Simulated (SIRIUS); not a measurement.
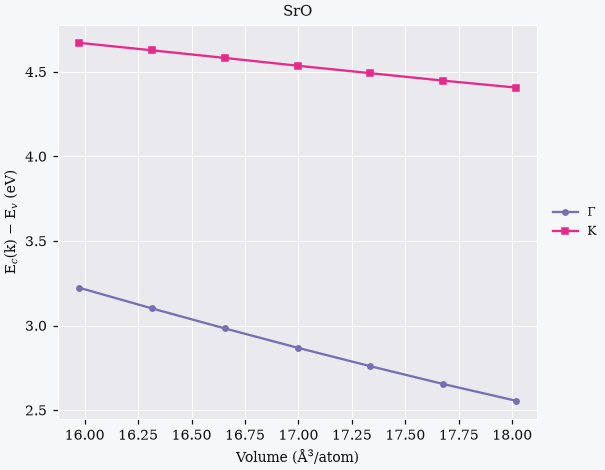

Lowest conduction level at each named k point, counted from the valence-band top at Γ.

System: NiAs-type SrO, space group P6_3/mmc, 4 atoms in the cell. The cell is scaled at fixed shape and fractional positions. At 17.00 Å³/atom, a = 3.553 Å, c = 6.217 Å (hexagonal axes). SIRIUS; LDA, all-electron FP-LAPW, no spin polarisation, no spin-orbit coupling, 9×9×5 k mesh, Fermi-Dirac smearing of 0.05 eV.

How does each level move from 15.98 Å³/atom to 18.02 Å³/atom?

Γ falls by 0.66 eV and K falls by 0.26 eV.

Which of these conduction levels is lowest, and does that change?

The lowest is the one at Γ, over the whole range.

What are the deformation potentials dE/d ln V?

Straight lines against ln V have slopes of −5.6 eV at Γ and −2.2 eV at K.

The values:
| volume | Γ (eV) | K (eV) |
| --- | --- | --- |
| 15.98 Å³/atom | 3.22 | 4.67 |
| 16.32 Å³/atom | 3.10 | 4.63 |
| 16.66 Å³/atom | 2.98 | 4.58 |
| 17.00 Å³/atom | 2.87 | 4.54 |
| 17.34 Å³/atom | 2.76 | 4.49 |
| 17.68 Å³/atom | 2.66 | 4.45 |
| 18.02 Å³/atom | 2.56 | 4.41 |

The smallest gap over all k points computed is 2.97, 2.97, 2.97, 2.87, 2.76, 2.66 and 2.56 eV in turn; it lies up to 0.26 eV under the lowest value plotted. LDA, GGA and most meta-GGA functionals understate gaps. The usual form of SrO is rocksalt. A mesh with an odd division misses points of the zone boundary, where a smaller gap can lie.

Run times: 7 timed runs behind this (LDA equation of state; inputs of 4 atoms) needed 3.6 to 4.1 min of wall time each (median 3.9 min), on 2 threads of Arm Neoverse V2. The hosts were shared with other jobs, which can slow a run.
